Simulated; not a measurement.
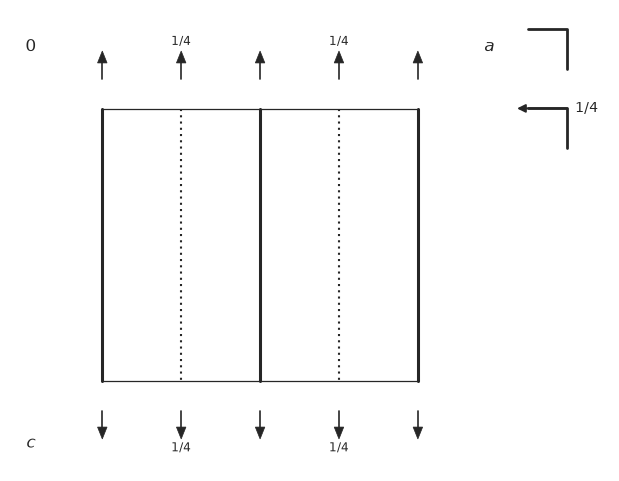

Symmetry elements of a space group, projected down b, computed from the operations of a computed or model structure of composition Ta4As3N.

Symbols follow the International Tables: origin at the upper left, the third axis towards the viewer; heavy, dashed, dotted, dash-dotted and dash-dot-dot lines are mirror, in-plane glide, out-of-plane glide, diagonal (n; with arrows d) and double (e) glide planes seen edge on; arrows at the rim are 2 (full head) and 2₁ (half head) axes in the plane; the corner sign is a plane parallel to the page; fractions are heights. Handed screw axes carry their printed symbol instead of tails.

Give the Hermann–Mauguin symbol and number.

Answer. No. 35, Cmm2; C-centred orthorhombic, point group mm2, 8 general positions a cell.

List the elements shown.

Answer. mirror planes normal to a, at x = 0, 1/2; b glide planes normal to a, at x = 1/4, 3/4; a mirror plane normal to b at height 0; an a glide plane normal to b at height 1/4; 2 axes along c at heights 0, 1/4. Heights repeat every half period.

Write the general positions (in any order).

Answer. For each centring vector (0, 0, 0), (1/2, 1/2, 0):
x, y, z
−x, −y, z
−x, y, z
x, −y, z

Time and hardware: the PBE cell relaxation behind this (8 atoms in its input) took 3.6 min of wall time on one thread of Intel Xeon 6975P-C (Granite Rapids), with a peak memory of 0.75 GiB. The host was shared, so the time is rough. The program was a development build.
